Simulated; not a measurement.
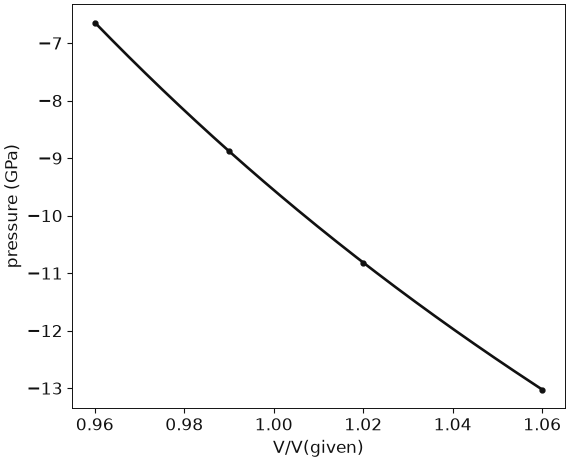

Plotted: pressure against V/V(given) for Zr, space group Im-3m (No. 229).

Cell as given: a = 3.135 Å, b = 3.135 Å, c = 3.135 Å, α = 109.47°, β = 109.47°, γ = 109.47°; 1 atom.

Method: periodic Kohn-Sham DFT of a crystal at fixed atoms, scaled to the stated factor times the given cell; pressure positive in compression. Level: LDA.

- method: frozen-core PAW
- relativity: scalar
- k mesh: 16×16×16
- occupations: Fermi–Dirac
- smearing width: 0.03 eV
- wave cutoff: 420 eV
- PAW set: soft_2

V(given) is 23.72 Å³/atom.

Read off the course of the pressure.

Answer. It falls from −6.642 GPa at V/V(given) 0.96 to −13.024 GPa at 1.06.

Caveats: PAW files made with PBE; the volumes run don't bracket the minimum of the energy, so any equilibrium value is extrapolated.

The computed values:

```csv
V/V(given),pressure (GPa)
0.96,-6.642
0.99,-8.879
1.02,-10.816
1.06,-13.024
```

Time and hardware: 4 timed runs behind this took 2.1 to 2.3 s of wall time each, on one thread of Intel Xeon Platinum 8488C (Sapphire Rapids). The hosts were shared, so the times are rough. The program was a development build.
